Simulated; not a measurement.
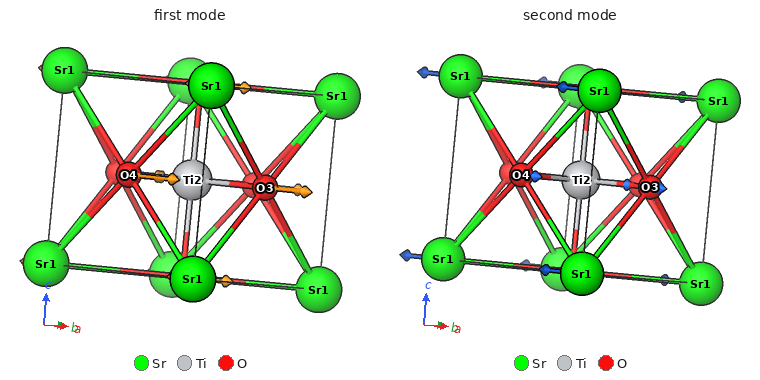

The system is SrTiO₃ (Pm-3m, No. 221; 5 atoms in the cell); the picture shows the reference structure; its two panels give the patterns of the first and the second mode as arrows. The energy is mapped over two normal modes frozen in (zone-centre modes of the 5-atom cell of this scan). The first coordinate is: amplitude of mode 1 (77i cm⁻¹), largest displacement; the second: amplitude of mode 7 (156 cm⁻¹), largest displacement. Nothing is relaxed (the cell and all other modes fixed). The grid has 9 × 9 points; 41 points were computed and 40 follow by symmetry. Points are written as (first, second). Energies are in eV per cell, from the relaxed high-symmetry cell. These are results of an electronic-structure code, DFT PBEsol, scalar-relativistic, plane waves, PAW, not measurements. Settings: cutoff 520 eV, k-mesh 8×8×8, gaussian smearing 0.05 eV, no spin polarisation.

Its coordinates:

```yaml
crystal:
  lattice:
    - [3.89138, 0.00000, 0.00000]
    - [0.00000, 3.89138, 0.00000]
    - [0.00000, 0.00000, 3.89138]
  atoms:
    - { symbol: Sr, position: [0.00000, 0.00000, 0.00000] }
    - { symbol: Ti, position: [0.50000, 0.50000, 0.50000] }
    - { symbol: O, position: [0.00000, 0.50000, 0.50000] }
    - { symbol: O, position: [0.50000, 0.00000, 0.50000] }
    - { symbol: O, position: [0.50000, 0.50000, 0.00000] }
```

The input of one point:

```yaml
crystal:
  lattice:
    - [3.89138154, 0.0, 0.0]
    - [0.0, 3.89138154, 0.0]
    - [0.0, 0.0, 3.89138154]
  atoms:
    - { symbol: Sr, position: [0.001804714, 0.0, 0.0] }
    - { symbol: Ti, position: [0.5044551541, 0.5, 0.5] }
    - { symbol: O, position: [-0.0072802998, 0.5, 0.5] }
    - { symbol: O, position: [0.4920336776, 0.0, 0.5] }
    - { symbol: O, position: [0.4920336776, 0.5, 0.0] }
basis:
  ecutwfc: 520.0
kpoints:
  mp_grid: { grid: [8, 8, 8] }
hamiltonian:
  xc: pbesol
  pseudopotentials: { kind: paw, paw: { folder: soft_1 } }
scf:
  occupations: { method: gaussian, width: 0.05 }
output:
  forces: true
  stress: true
  eigenvalues: true
```

Range: amplitude of mode 1 (77i cm⁻¹), largest displacement from −0.124 to 0.124 Å; amplitude of mode 7 (156 cm⁻¹), largest displacement from −0.299 to 0.299 Å.

### What landscape does the calculation give?

The lowest grid point is at (−0.031 Å, 0.000 Å), −0.0004 eV from the relaxed high-symmetry cell; the map holds 2 wells of about this depth. No other kind of well shows on this grid. The highest grid point, (−0.124 Å, 0.299 Å), lies 1.70 eV above the lowest. On the interpolated surface the easiest way out of the lowest well to a well of about the same depth near (0.031 Å, 0.000 Å) passes a barrier of about 0.00045 eV, counted from the interpolated bottom of the well. The gap on the k-mesh is 1.9 eV at the lowest point and runs from 1.7 to 2.0 eV over the map.

| second ↓, first → | −0.124 | −0.093 | −0.062 | −0.031 | 0.000 | 0.031 | 0.062 | 0.093 | 0.124 |
| --- | --- | --- | --- | --- | --- | --- | --- | --- | --- |
| 0.299 | 1.70 | 1.23 | 0.89 | 0.67 | 0.52 | 0.45 | 0.41 | 0.41 | 0.42 |
| 0.224 | 0.97 | 0.66 | 0.46 | 0.33 | 0.26 | 0.23 | 0.22 | 0.22 | 0.23 |
| 0.149 | 0.48 | 0.30 | 0.19 | 0.13 | 0.10 | 0.10 | 0.09 | 0.10 | 0.10 |
| 0.075 | 0.19 | 0.10 | 0.05 | 0.03 | 0.02 | 0.02 | 0.02 | 0.02 | 0.03 |
| 0.000 | 0.05 | 0.01 | 0.00 | 0.00 | 0.00 | 0.00 | 0.00 | 0.01 | 0.05 |
| −0.075 | 0.03 | 0.02 | 0.02 | 0.02 | 0.02 | 0.03 | 0.05 | 0.10 | 0.19 |
| −0.149 | 0.10 | 0.10 | 0.09 | 0.10 | 0.10 | 0.13 | 0.19 | 0.30 | 0.48 |
| −0.224 | 0.23 | 0.22 | 0.22 | 0.23 | 0.26 | 0.33 | 0.46 | 0.66 | 0.97 |
| −0.299 | 0.42 | 0.41 | 0.41 | 0.45 | 0.52 | 0.67 | 0.89 | 1.23 | 1.70 |

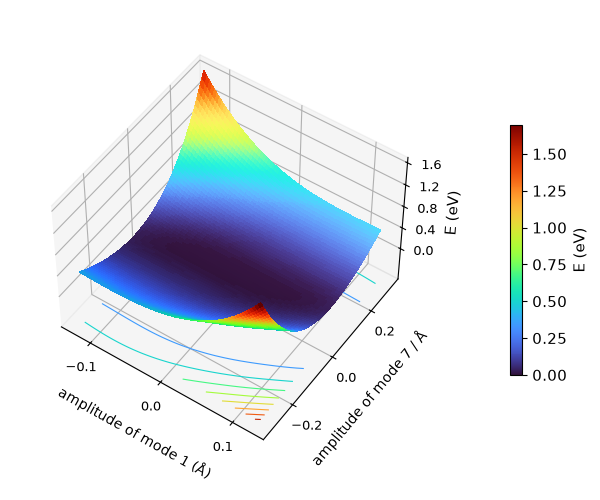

The picture shows a relief with its contours projected below. Between grid points the surface is interpolated.

Each point was launched as `dft run input.yaml --threads 2 --pin off --max-ram 4096MiB --backend cpu --events-out ev --progress --plain --runs-dir out`. Time for the 41 points that were run: 11 min on 2 threads of Arm Neoverse N1 (shared host).
